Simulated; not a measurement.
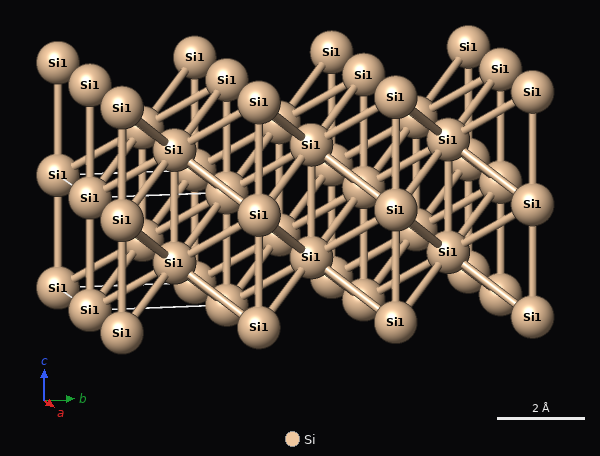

The starting point is a symmetric starting cell of Si. Style: ball-and-stick. Shown: the conventional cell (2 times the calculation's cell), repeated 2 × 3 × 2 with one cell outlined, slightly off an axis. Lengths and directions refer to the drawn axes.

Theory: DFT PBEsol, scalar-relativistic, plane waves, PAW. Settings: plane-wave cutoff 420 eV; k-point mesh 20 × 20 × 20; occupations gaussian; smearing width 0.1 eV; no spin polarisation.

The variant: The cell is strained by −7.0 % along c and +2.0 % across it (volume −3.3 %), the atoms keeping their fractional coordinates. No relaxation follows. The starting cell wasn't computed here and needn't be at equilibrium, so the pressure needn't be due to the change alone.

The input:
```yaml
crystal:
  lattice:
    - [-1.659274268, 1.659274268, 1.2277615242]
    - [1.659274268, -1.659274268, 1.2277615242]
    - [1.659274268, 1.659274268, -1.2277615242]
  atoms:
    - { symbol: Si, position: [0.0, 0.0, 0.0] }
basis:
  ecutwfc: 420
kpoints:
  mp_grid: { grid: [20, 20, 20] }
hamiltonian:
  xc: pbesol
scf:
  occupations: { method: gaussian, width: 0.1 }
output:
  forces: true
  stress: true
  eigenvalues: true
  populations: true
```

Run as
```bash
dft run input.yaml --threads 1 --pin off --max-ram 1331MiB --backend cpu --events-out ev --progress --plain --runs-dir out
```

**What is the effect?**

The pressure is 6.1 GPa (not all of it need come from the change, since the unchanged cell can be under pressure at this level too). The principal stresses (compression positive) are 11.4 GPa along c and 3.4 GPa across it. All forces vanish by symmetry. Among the bonded contacts that change: Si–Si 2.641 → 2.456 Å, Si–Si 2.653 → 2.648 Å. The space group stays I4/mmm (No. 139).

Drawn alike, the variant:

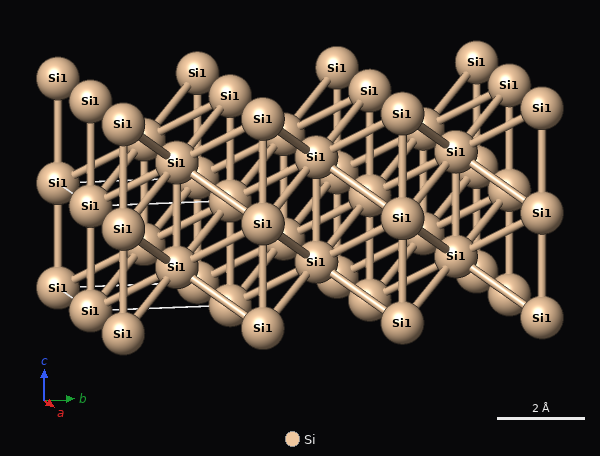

The PBEsol single point behind this took 10 s of wall time on one thread (processor not recorded). The program was a development build.
